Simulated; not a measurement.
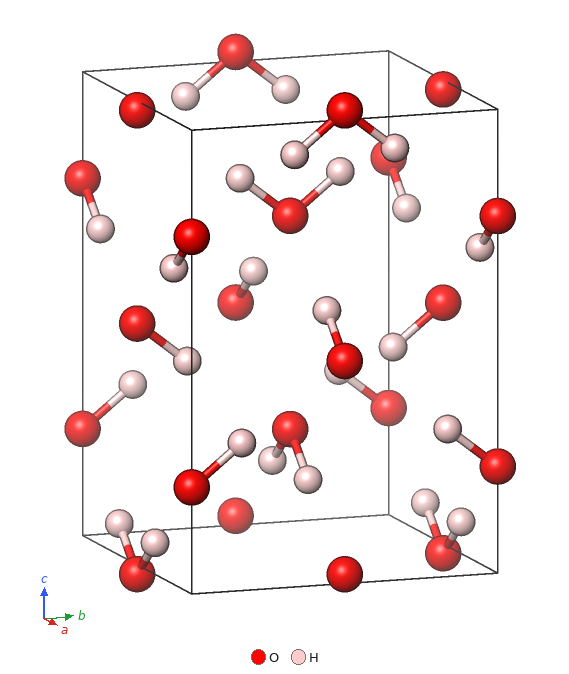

A ball-and-stick picture of a crystal structure, seen slightly off an axis. The frame is the conventional unit cell; atoms at its boundary are shown with their periodic copies. Cell: a = 4.72 Å, b = 4.72 Å, c = 6.87 Å, α = 90.00°, β = 90.00°, γ = 90.00°.

This is a structure as deposited in the Crystallography Open Database, scaled to 102.8 % of the listed volume, not relaxed. The program was used for an electronic-structure calculation on it.

**Explain the picture.**

Its composition is H₂O. Space group: I4_1/amd (No. 141). Lattice: body-centred tetragonal. Cell content 16 H, 8 O; Z = 8. The coordination shell of O holds two H in a bent arrangement at about 1.0 Å. Each H has one O at about 1.0 Å. The bonds build separate H2O groups.

Level of theory and settings: DFT, PAW plane waves, PBE, a cutoff energy of 420 eV, k-points about 0.26 Å⁻¹ apart, Fermi-Dirac smearing of 0.1 eV, no spin polarisation.

**Is the electronic structure metallic or gapped?**

An insulator at this level, with a gap of 5.41 eV on the k-mesh.

**List the Bader charges.**

H +0.60 e; O -1.19 e.

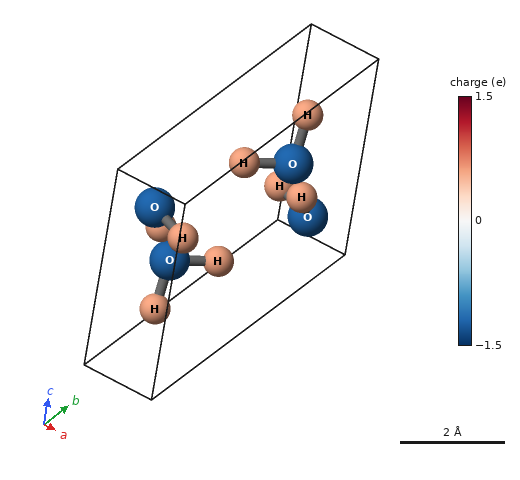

The atoms coloured by those charges. The run's cell of 12 atoms is drawn, so axes and origin can differ from the first picture.

**Does the calculation find this structure at rest?**

No. The largest force is 0.26 eV/Å, on H. The pressure is 3.1 GPa, so the cell would expand.

The run behind this (12 atoms in its input) needed 2.2 min of wall time on one thread of Intel Xeon Platinum 8488C (Sapphire Rapids), with a peak memory of 0.43 GiB. The command was `dft run input.yaml --threads 1 --pin off --max-ram 2560MiB --backend cpu --events-out ev --progress --plain --runs-dir out`. The host was shared with other jobs. The program was a development build.
